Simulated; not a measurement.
Consider ZrO2.

```
Zr O
1.0
     0.00000   -4.07736    0.00000
     0.00000    0.00000  -10.51329
     4.07736    0.00000    0.00000
Zr O
4 8
Direct
  0.75000 0.62500 0.25440
  0.25000 0.12500 0.75440
  0.75000 0.87500 0.75440
  0.25000 0.37500 0.25440
  0.75000 0.82614 0.21650
  0.25000 0.32614 0.71650
  0.75000 0.42386 0.25843
  0.25000 0.92386 0.75843
  0.75000 0.67386 0.71650
  0.25000 0.17386 0.21650
  0.25000 0.57614 0.25843
  0.75000 0.07614 0.75843
```

Space group Ima2; a point of a scan over the structure, not its minimum; a structure from a database of computed crystals, not necessarily the ambient phase; changed on purpose from its base cell (mode 12 frozen in at -0.135 Å, strain +e along z and -e/2 along x and y -0.0233); not relaxed (largest force 1.5 eV/Å); computed pressure about 3 GPa in this cell; PAW files of the earlier set (soft_1).

Theory: DFT PBE, scalar-relativistic, plane waves, PAW.

**What will maps of the valence pseudo-density and electron localisation function show?**

Zr–O (2.12 Å): ρ is about 0.64 e/Å³ halfway; the ELF peaks at about 0.80 in the valence shell of O, 0.6 Å from its nucleus, and drops to about 0.20 between the two atoms: no shared electron pair shows on this line.

**Metal or insulator at this level of theory?**

It is gapped, with a Kohn–Sham gap of 4.0 eV at the computed k-points, an upper bound to the gap of this method.

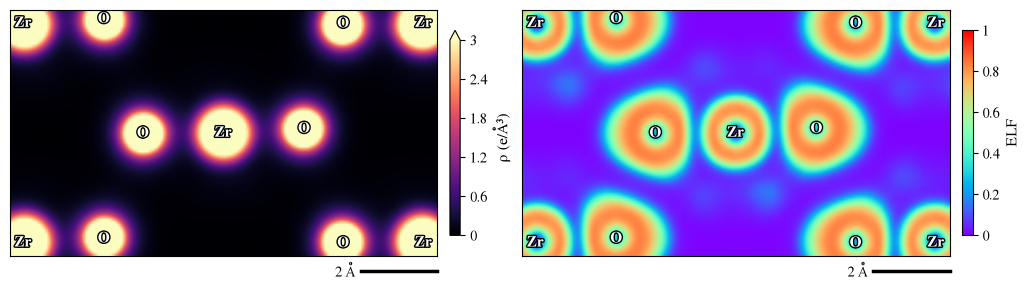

Computed valence pseudo-density and electron localisation function on the (101) plane of the conventional cell, in this order. 

In a PAW calculation such maps are meaningful between the atoms, not at the nuclei.

Run time: the PBE single point behind this (6 atoms in its input) took 37 s on 2 threads of Intel Xeon at 2.5 GHz (Skylake/Cascade Lake), with a peak memory of 0.59 GiB. Launch command: `dft run input.yaml --threads 2 --pin off --max-ram 4096MiB --backend cpu --events-out ev --progress --plain --runs-dir out`. The host was shared, and the program was a development build.
